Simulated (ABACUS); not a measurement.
# RhB: 7 runs along one coordinate

System: RhB (P6₃/mmc, 4 atoms in the cell).
Method: Kohn-Sham DFT of a periodic cell, PBE, PseudoDojo NC SR 0.4.1 PBE standard, no spin polarisation (ABACUS 3.10.1).

The 7 runs differ only in the geometry, by an even scaling of the cell at fixed fractional positions. The structure derives from a Materials Project entry.

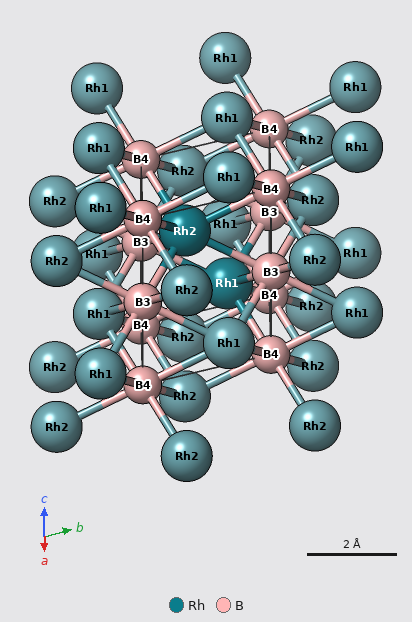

Figure 1. The structure of run 4 (ball-and-stick view of the cell of the calculation, seen at an oblique angle; neighbours outside the cell are drawn fainter; atoms are numbered from 1 in the order of the input).

### Input of run 4
```
INPUT_PARAMETERS
suffix              BRh
calculation         scf
basis_type          pw
pseudo_dir          ./
symmetry            1
dft_functional      pbe
ecutwfc             89
pseudo_rcut         10
nspin               1
nbands              24
ks_solver           dav
smearing_method     fd
smearing_sigma      0.00367493
scf_thr             1e-08
scf_nmax            100
mixing_type         broyden
mixing_beta         0.7
cal_force           1
cal_stress          1
kpar                4
```

### File STRU of run 4
```
ATOMIC_SPECIES
Rh 102.9055 Rh.upf
B 10.8100 B.upf

LATTICE_CONSTANT
1.8897261246

LATTICE_VECTORS
3.3770702812 0.0000000000 0.0000000000
-1.6885351406 2.9246286539 0.0000000000
0.0000000000 0.0000000000 4.0956848600

ATOMIC_POSITIONS
Direct

Rh
0.0
2
0.3333333333 0.6666666667 0.2500000000 1 1 1
0.6666666667 0.3333333333 0.7500000000 1 1 1

B
0.0
2
0.0000000000 0.0000000000 0.5000000000 1 1 1
0.0000000000 0.0000000000 0.0000000000 1 1 1
```

### File KPT of run 4
```
K_POINTS
0
Gamma
9 9 7 0 0 0
```

Command:
```bash
OMP_NUM_THREADS=1 mpirun -np 4 abacus > log
```

Lattice vectors (Å) and fractional positions of run 4:
```
   3.377070    0.000000    0.000000
  -1.688535    2.924629    0.000000
   0.000000    0.000000    4.095685
Rh  0.333333  0.666667  0.250000
Rh  0.666667  0.333333  0.750000
B   0.000000  0.000000  0.500000
B   0.000000  0.000000  0.000000
```

Run 5 differs from it as follows:
```diff
-3.3770702812 0.0000000000 0.0000000000
--1.6885351406 2.9246286539 0.0000000000
-0.0000000000 0.0000000000 4.0956848600
+3.3994356368 0.0000000000 0.0000000000
+-1.6997178184 2.9439976200 0.0000000000
+0.0000000000 0.0000000000 4.1228093913
```

### Results, with one run withheld

```csv
run,volume per atom (Å³),"free energy per atom, from the lowest run given (meV)",pressure (GPa)
1,9.506,51.97,24.74
2,9.708,25.61,16.96
3,9.911,8.61,9.95
4,10.113,0.00,3.66
5,10.315,?,?
6,10.517,4.59,−7.05
7,10.720,16.32,−11.58
```

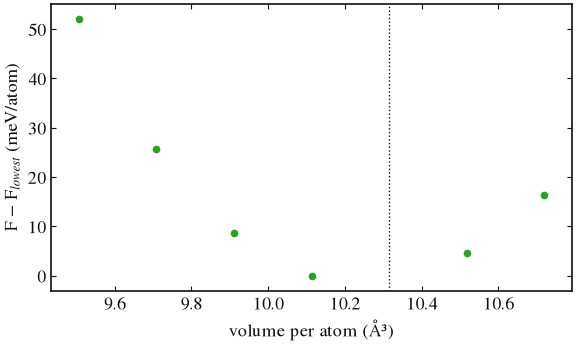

Figure 2. Free energy per atom of the runs given; the dotted line marks run 5.

What should run 5 give?

A cubic polynomial in V^(−2/3) (the Birch–Murnaghan form), fitted to the 6 runs given, misses them by at most 0.03 meV per atom. With x = V^(−2/3) − 0.21453 Å⁻², it reads F = 1.3756 + 2273.3 x + 4.5341e+05 x² + 6.0299e+05 x³ (meV per atom). At run 5 it gives −1.06 meV per atom, and the run itself gives −1.08. The slope of the fit gives a pressure −dF/dV of −1.91 GPa there, and the run prints −1.99 GPa. The two needn't agree exactly: the fit is approximate, and the printed stress carries an error of its own. The fit has its minimum at 10.244 Å³ per atom, where V d²F/dV² gives 280 GPa. Cell shape and fractional positions are held, so this is the stiffness under even scaling; the relaxed bulk modulus wasn't computed.

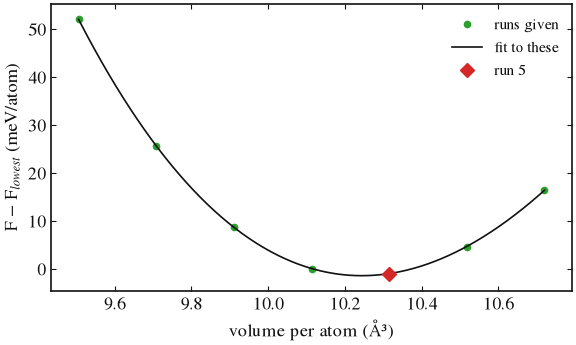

Figure 3. The fit and the withheld run.

### Some lines of the output (run 5)
```
[...]
                             Volume (A^3) = 41.2607
 E_Fermi        1.4752433740         20.0717158231
 E_Fermi        1.3167806459         17.9157198007
 E_Fermi        1.4100221178         19.1843351077
 E_Fermi        1.4078255716         19.1544495637
 E_Fermi        1.4066522071         19.1384851205
 E_Fermi        1.4068679745         19.1414207871
 E_Fermi        1.4068905163         19.1417274841
 E_KS(sigma->0) -481.0329764652      -6544.7894058273
 E_Fermi        1.4068839812         19.1416385695
 final etot is -6544.7929276 eV
 EFERMI = 19.141638569 eV
 TOTAL-PRESSURE: -19.869392 KBAR
 !FINAL_ETOT_IS -6544.7929276163367831 eV
```

Run times: 7 timed runs behind this (PBE equation of state; inputs of 4 atoms) needed 13 to 24 s of wall time each (median 24 s), on 4 MPI ranks of AMD EPYC 7B13 (Zen 3). The hosts were shared with other jobs, which can slow a run.
